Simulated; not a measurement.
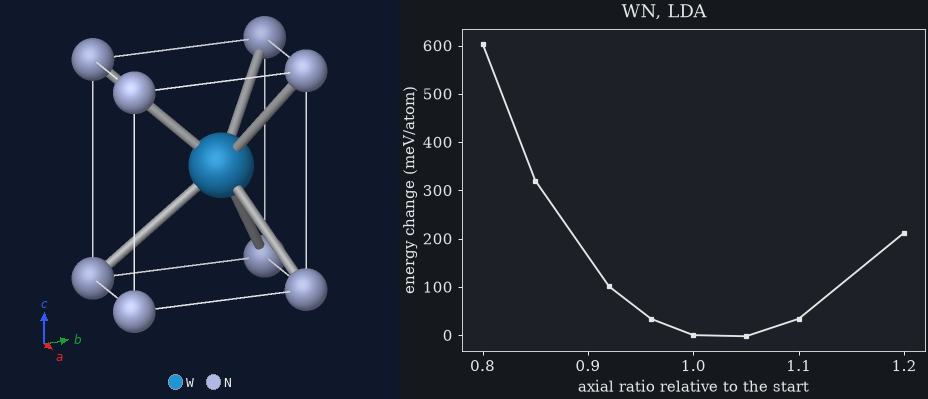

The picture above shows the energy change against relative axial ratio for WN, space group P-6m2 (No. 187). The cell is drawn beside the plot.

The given structure:
```yaml
crystal:
  lattice:
    - [2.89000, 0.00000, 0.00000]
    - [-1.44500, 2.50281, 0.00000]
    - [0.00000, 0.00000, 2.83000]
  atoms:
    - { symbol: W, position: [0.33333, 0.66667, 0.50000] }
    - { symbol: N, position: [0.00000, 0.00000, 0.00000] }
```

Method: deformation of a crystal at fixed volume, lengths along the axis scaled against those across it, fractional coordinates fixed, by plane-wave density functional theory with PAW datasets, free energies less that of the undisturbed cell, pressure positive in compression; scalar-relativistic. Level: LDA, no spin polarisation.

wave cutoff 420 eV; k mesh 21×21×18; occupations Gaussian; smearing width 0.15 eV; k shift (0, 0, 0) (mesh steps); start as given; path axial; axis direction (0, 0, 1) (Cartesian unit vector).

From this curve and the settings, what does the calculation give for the pressure at the same points?

The pressure goes from 8.9 GPa at relative axial ratio 0.80 to −13.2 GPa at 1.20, not monotonically, with a low of −14.5 GPa at 1.10, and changes sign near 0.85.

| axial ratio relative to the start | pressure (GPa) |
| --- | --- |
| 0.80 | 8.9 |
| 0.85 | 0.5 |
| 0.92 | −7.4 |
| 0.96 | −10.4 |
| 1.00 | −12.4 |
| 1.05 | −13.9 |
| 1.10 | −14.5 |
| 1.20 | −13.2 |

Caveats: no spin polarisation, a magnetic state may lie lower; reference crystal is not relaxed; the atomic fractions, and in a volume scan the shape, are frozen while scaling, which makes layered, chain and framework solids too stiff.

Cost: 8 of the runs behind this (LDA single point; inputs of 2 atoms) took 13 to 15 s of wall time each (median 14 s), on one thread (processor not recorded). The program was a development build.
